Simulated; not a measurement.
Input

```
crystal:
  lattice:
    - [3.2466259774, 0.0, 0.0]
    - [-1.6233129887, 2.811660573, 0.0]
    - [0.0, 0.0, 5.1097940988]
  atoms:
    - { symbol: Zn, position: [0.6666666667, 0.3333333333, 0.5006434762] }
    - { symbol: Zn, position: [0.3333333333, 0.6666666667, 0.0006434762] }
    - { symbol: O, position: [0.6666666667, 0.3333333333, 0.8796665238] }
    - { symbol: O, position: [0.3333333333, 0.6666666667, 0.3796665238] }
basis:
  ecutwfc: 420
kpoints:
  mp_grid: { grid: [12, 12, 6] }
hamiltonian:
  xc: pbesol
scf:
  occupations: { method: gaussian, width: 0.02 }
output:
  forces: true
  stress: true
  eigenvalues: true
  write_density: true
  write_potential: true
  elf: true
  volumetric_format: npy
relax:
  adjacent_minimum: "off"
  f_tol: 0.008
  max_steps: 40
  cell: { stress_tol: 0.015, fix: [c, angles] }
```

Command:

```sh
dft run input.yaml --threads 1 --pin off --max-ram 2560MiB --backend cpu --events-out ev --progress --plain --runs-dir out
```

Below, planes, directions and counts refer to the conventional cell (a = 3.25 Å, b = 3.25 Å, c = 5.11 Å, α = 90.00°, β = 90.00°, γ = 120.00°).

The fields are those of the relaxed geometry.

Space group P6₃mc; a structure from a database of computed crystals, not necessarily the ambient phase; changed on purpose from its base cell (uniaxial strain along c, a, b and atoms relaxed: -2.0 %).

Computed with DFT PBEsol, scalar-relativistic, plane waves, PAW.

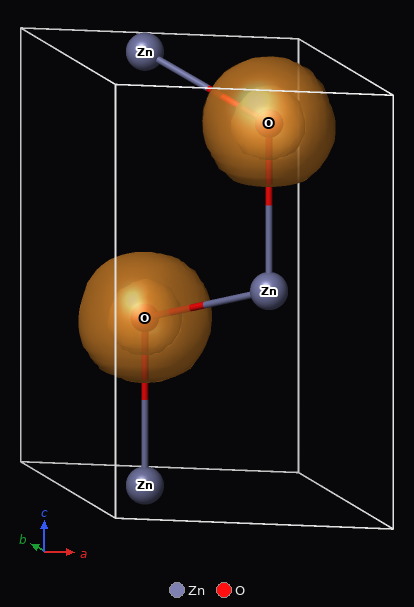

ZnO. Isosurface of the ELF at 0.75 (orange), seen slightly off an axis. Only the valence region is drawn (cores and ρ < 0.01 e/Å³ removed). Sticks mark near contacts.

Core electrons are frozen (PAW), and the valence fields are smoothed inside the atomic spheres.

### Where are the electrons localised?

At this value the surface marks out two regions wrapped around O (the valence shell of each), counted in one cell of 4 atoms. Regions shared between cells count once.

Values along the shortest contacts:
Zn–O (1.97 Å): the ELF peaks at about 0.85 in the valence shell of O, 0.6 Å from its nucleus, and is about 0.25 at the midpoint (no shared electron pair shows on this line).

### Metal or insulator at this level of theory?

It is gapped, with a Kohn–Sham gap of 0.75 eV on the k-point mesh, an upper bound to the gap of this method.

Time and hardware: the PBEsol cell relaxation behind this (4 atoms in its input) took 1.8 min on one thread of Arm Neoverse V2, with a peak memory of 0.54 GiB. The host was shared with other jobs. The program was a development build.
